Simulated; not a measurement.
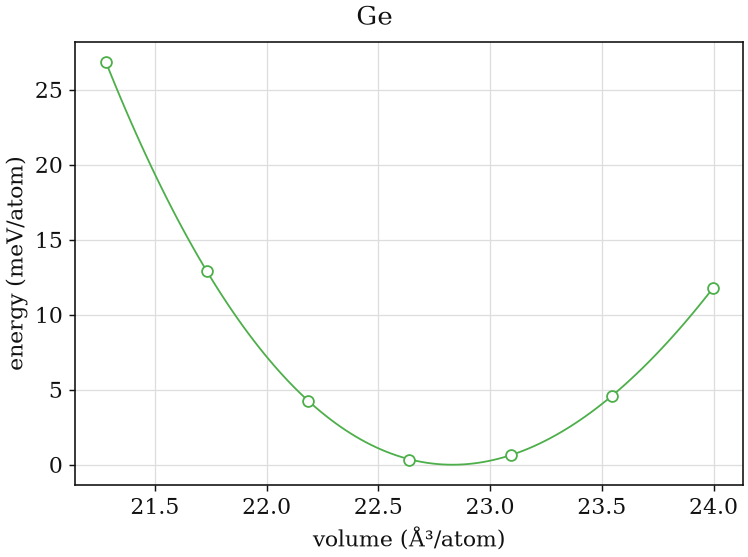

Plotted: energy against volume for Ge, space group Fd-3m (No. 227).

Cell as given: a = 4.001 Å, b = 4.001 Å, c = 4.001 Å, α = 60.00°, β = 60.00°, γ = 60.00°; 2 atoms.

How it was computed, with an electronic-structure code: plane-wave DFT, no spin polarisation; energies at scaled volumes of the given cell, shape and fractions fixed, counted from the fit's minimum, third-order Birch-Murnaghan fit. Level: r2SCAN.

k mesh 8×8×8; occupations Fermi–Dirac; smearing width 0.05 eV; potentials built-in PAW; wave cutoff 500 eV; density cutoff 2000 eV.

This calculation gives: equilibrium volume 22.83 Å³/atom and bulk modulus 70.4 GPa.

Now the level changes from r2SCAN to PBE. The second calculation uses wave cutoff 420.0 eV. What happens?

The equilibrium volume rises from 22.83 to 23.92 Å³/atom (+4.8 %) and the bulk modulus falls from 70.4 to 57.7 GPa (−18 %).

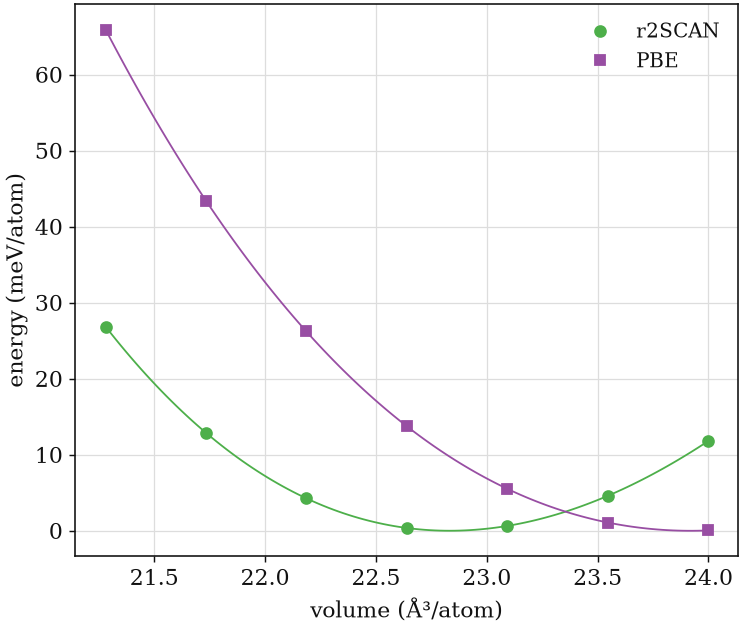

The two results together.

For PBE, limits of the calculation: the fit and the printed pressures may not fully agree, or the minimum may lie near the end of the range.

V0 and the bulk modulus come from third-order Birch–Murnaghan fits.

Wall time of the runs with 2 atoms in the input: PBE single point (7 runs), 0.81 to 1.1 s each; r2SCAN single point (7 runs), 1.8 to 2.5 s each; PBE equation of state, 6.2 s; r2SCAN equation of state, 15 s. They ran on 2 threads of Arm Neoverse V1. Each time covers all that its run computed. The hosts were shared, and the program was a development build.
